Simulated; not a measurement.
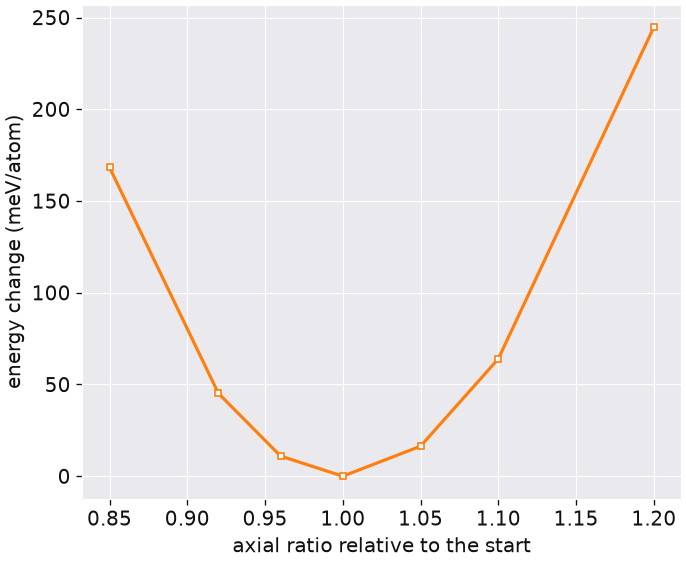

The picture above shows the energy change against relative axial ratio.

Computed with an electronic-structure code: deformation of a crystal at fixed volume, lengths along the axis scaled against those across it, fractional coordinates fixed, by plane-wave density functional theory with PAW datasets, free energies less that of the undisturbed cell, pressure positive in compression; scalar-relativistic. Level: LDA, no spin polarisation.

**For which of these solids was it computed?**
A. Si, I4/mmm (No. 139), 21.3 Å³/atom, path tetragonal
B. Al₂O₃, R3m (No. 160), 8.8 Å³/atom, path axial
C. SiO₂, I-42d (No. 122), 14.7 Å³/atom, path tetragonal

B, Al₂O₃: energy change from 0 meV/atom to 245 meV/atom. The others give: SiO₂, energy change from 0 meV/atom to 158 meV/atom; Si, energy change from 0 meV/atom to 460 meV/atom.

For Al₂O₃, limits of the calculation: the atomic fractions, and in a volume scan the shape, are frozen while scaling, which makes layered, chain and framework solids too stiff.

For Si, limits of the calculation: narrow smearing for a metal; reference crystal is not relaxed; the atomic fractions, and in a volume scan the shape, are frozen while scaling, which makes layered, chain and framework solids too stiff.

For SiO₂, limits of the calculation: the atomic fractions, and in a volume scan the shape, are frozen while scaling, which makes layered, chain and framework solids too stiff.

Timing: 25 of the runs behind this (LDA single point; inputs of 4 to 6 atoms) took 4.4 to 36 s of wall time each (median 22 s), on one thread of Intel Xeon 6975P-C (Granite Rapids) or Intel Xeon at 2.5 GHz (Skylake/Cascade Lake). Launch command: `dft run input.yaml --threads 1 --pin off --max-ram 2560MiB --backend cpu --events-out ev --progress --plain --runs-dir out`. The hosts were shared with other jobs. The program was a development build.
